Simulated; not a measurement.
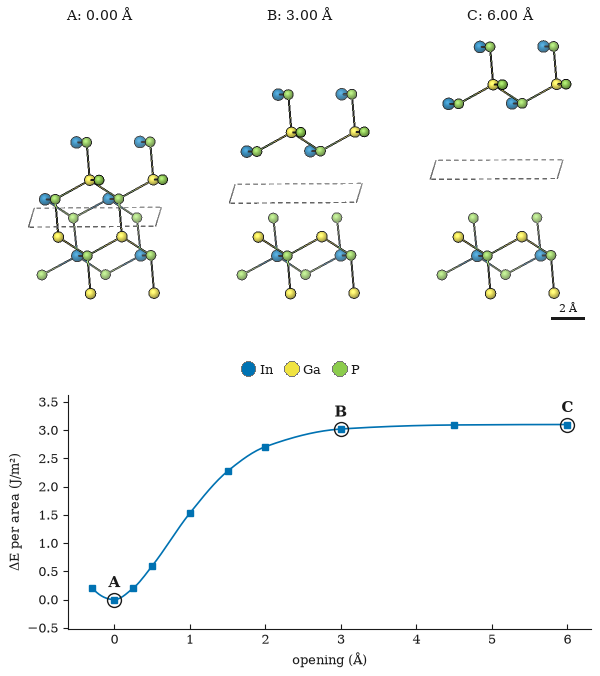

Energy scan for solid InGaP2 (R3m), in which the crystal is pulled apart rigidly along the normal of the (0 1 −1) plane of the conventional cell, at a cut between a plane of P below and one of In above, 1.32 Å apart. One cut stands in each cell, which starts 10.4 Å high; nothing is relaxed, and the dashed outline marks the cut. The lettered frames are marked on the plot. Style: ball-and-stick. Shown: the layers on both sides of the cut, from the side, nearly along the cut plane, with a slight tilt.

These are results of DFT PBEsol, scalar-relativistic, plane waves, PAW, not measurements. (plane-wave cutoff 420 eV; k-point mesh 9 × 5 × 4; occupations gaussian; smearing width 0.05 eV; no spin polarisation). Energies (free energies at the smearing named) are counted from the cell as listed in its source, which wasn't relaxed.

> Read off the main features of the energy profile.

At the widest opening, 6.00 Å, the energy has risen by 3.099 J/m², where the curve has levelled off: this is the ideal work of separation, the sum of the two unrelaxed surface energies of a slab 10.4 Å thick. The steepest rise lies between 0.50 Å and 1.00 Å, with a mean traction of about 19 GPa. Pressing the cut together by 0.30 Å costs 0.213 J/m². The band gap on the mesh, 0.48 eV in the reference, closes at 1.00 Å, 1.50 Å, 2.00 Å, 3.00 Å, 4.50 Å.

Cost: 10 of the runs behind this (PBEsol single point; inputs of 12 atoms) took 1.7 to 4.7 min of wall time each (median 2.4 min), on 2 threads of Arm Neoverse V1. Launch command: `dft run input.yaml --threads 2 --pin off --max-ram 5120MiB --backend cpu --events-out ev --progress --plain --runs-dir out`. The hosts were shared, and the program was a development build.
